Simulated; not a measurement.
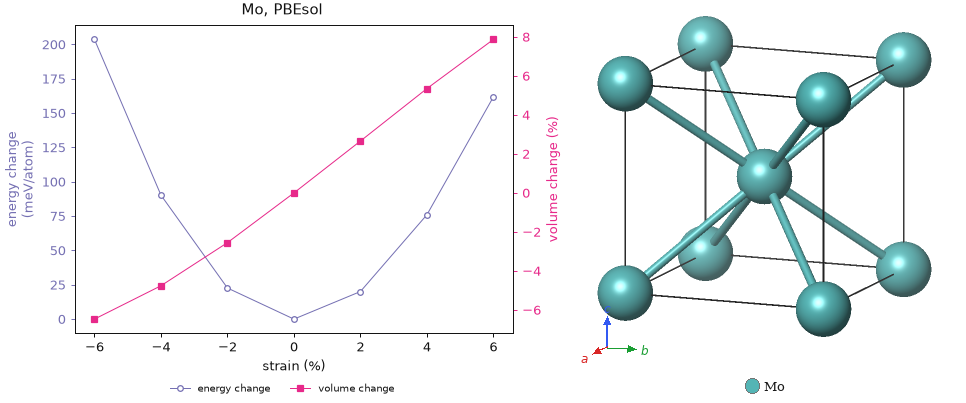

Energy change and volume change against strain for Mo, space group Im-3m (No. 229). The cell is drawn beside the plot.

The energy rises on both sides of the starting structure, which is therefore the lowest of these points. The energy change is 204 meV/atom at strain −6 % and 162 meV/atom at 6 %; the lowest computed point is at strain 0 % (0 meV/atom). The volume change rises from −6.47 % at strain −6 % to 7.87 % at 6 %. The solid is metallic at every point.

Calculation: energy, stress and cell of a relaxed crystal along a series of strains, atoms and what the cell freedom names relaxed within the symmetry; plane waves with PAW datasets, Γ-centred k mesh; energies extrapolated to zero smearing. Level: PBEsol, no spin polarisation.

wave cutoff 420 eV; k mesh 16×16×16; occupations Gaussian; smearing width 0.1 eV; strain kind biaxial in the ab plane; cell freedom length and tilt of c free.

Cell as given: a = 3.129 Å, b = 3.129 Å, c = 3.129 Å, α = 90.00°, β = 90.00°, γ = 90.00°; 2 atoms.

Wall time of the runs with 2 atoms in the input: PBEsol single point, 4.2 s; PBEsol cell relaxation (6 runs), 49 to 64 s each. They ran on one thread of Arm Neoverse V2. Each time covers all that its run computed. The hosts were shared, and the program was a development build.
